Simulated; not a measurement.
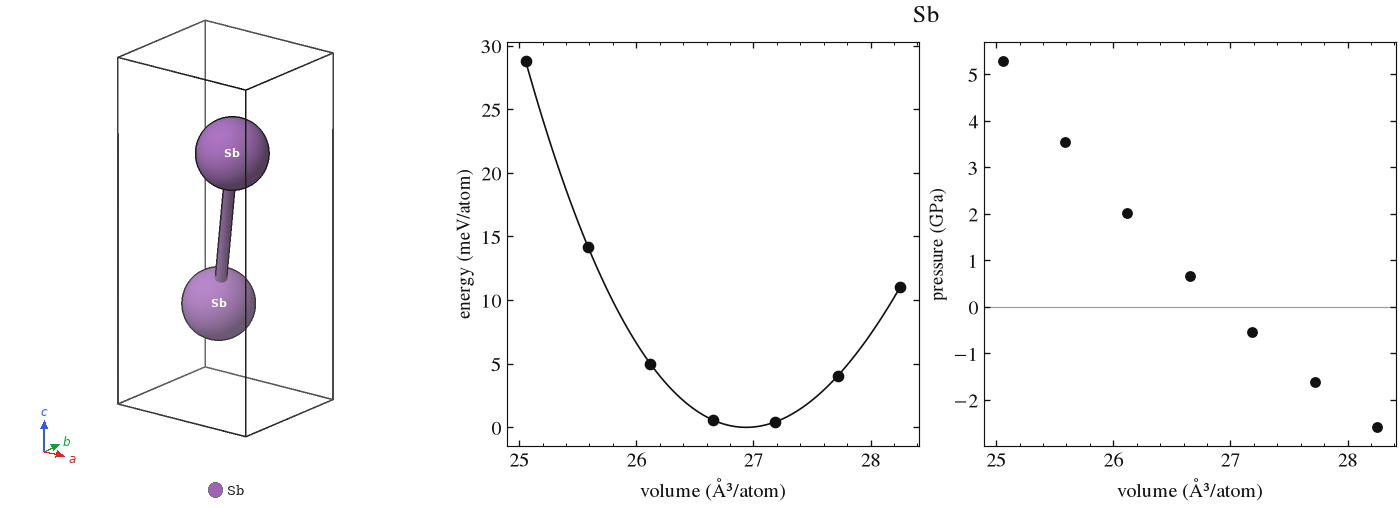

The plot gives the computed energy and pressure against volume for Sb, space group P6_3/mmc (No. 194). The conventional cell is drawn beside the plot.

Cell as given: a = 3.355 Å, b = 3.355 Å, c = 5.470 Å, α = 90.00°, β = 90.00°, γ = 120.00°; 2 atoms.

Method: plane-wave DFT, no spin polarisation; energies at scaled volumes of the given cell, shape and fractions fixed, counted from the fit's minimum, third-order Birch-Murnaghan fit. Level: r2SCAN.

k mesh 9×9×5; occupations Fermi–Dirac; smearing width 0.05 eV; potentials built-in PAW; wave cutoff 500 eV; density cutoff 2000 eV.

Tabulate the plotted points.

```json
{"volume (Å³/atom)": "25.05", "energy (meV/atom)": "28.81", "pressure (GPa)": "5.29"}
{"volume (Å³/atom)": "25.59", "energy (meV/atom)": "14.17", "pressure (GPa)": "3.55"}
{"volume (Å³/atom)": "26.12", "energy (meV/atom)": "4.98", "pressure (GPa)": "2.01"}
{"volume (Å³/atom)": "26.65", "energy (meV/atom)": "0.60", "pressure (GPa)": "0.66"}
{"volume (Å³/atom)": "27.19", "energy (meV/atom)": "0.43", "pressure (GPa)": "-0.53"}
{"volume (Å³/atom)": "27.72", "energy (meV/atom)": "4.03", "pressure (GPa)": "-1.61"}
{"volume (Å³/atom)": "28.25", "energy (meV/atom)": "11.04", "pressure (GPa)": "-2.59"}
```

Note: the atomic fractions, and in a volume scan the shape, are frozen while scaling, which makes layered, chain and framework solids too stiff.

Cost: the r2SCAN equation of state behind this (2 atoms in its input) took 31 s of wall time on 2 threads of Arm Neoverse V1. The host was shared, and the program was a development build.
